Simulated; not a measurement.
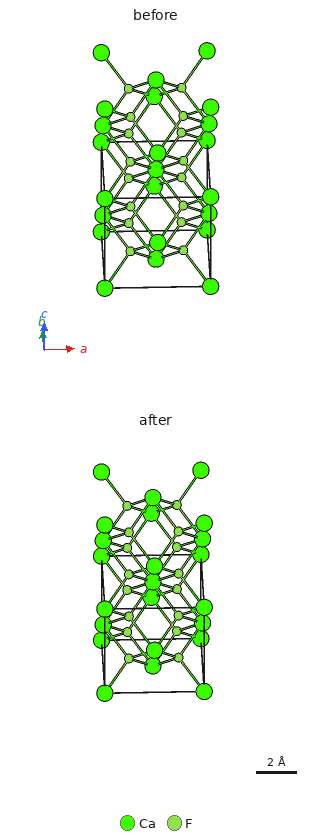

The structure of crystalline CaF2 (set up in Fm-3m) before (top) and after (bottom) a relaxation, at one scale.

The picture is a ball-and-stick view of the conventional cell (4 times the calculation's cell), repeated 1 × 1 × 2 with one cell outlined, seen from a free direction. Lengths and directions refer to the drawn axes.

Case: relaxed at 25 GPa.

These are results of an electronic-structure code, DFT PBEsol, scalar-relativistic, plane waves, PAW, not measurements. Settings: plane-wave cutoff 420 eV; k-point mesh 8 × 8 × 8; occupations fixed; target pressure 25 GPa; no spin polarisation; cell and atoms relaxed; force threshold 0.001 eV/Å; at most 60 steps.

Question: What changed between the two?

Answer: No atom moves by more than 0.005 Å relative to the cell. The volume changes by −17.2 %, with a = b = c 5.421 → 5.090 Å (−6.1 %). Near-neighbour distances that change, for instance: Ca–F 2.347 → 2.204 Å. The space group stays Fm-3m (No. 225). The energy rises by 149 meV per atom in 7 accepted moves (10 points after the start). With the target pressure of 25 GPa, the enthalpy E + pV changes by −206 meV per atom. All forces vanish by symmetry, so only the cell relaxes. Pressure: 0.00 GPa at the start and 25.00 GPa at the end. The SCF was repeated 3 times at an unchanged geometry on a basis and grid sized afresh for the cell, which shifted the energy by 3.2 meV per atom at most. Cost: 5.9 s on 1 thread of Intel(R) Xeon(R) 6975P-C (Granite Rapids), on a shared host, peak memory 0.33 GiB.
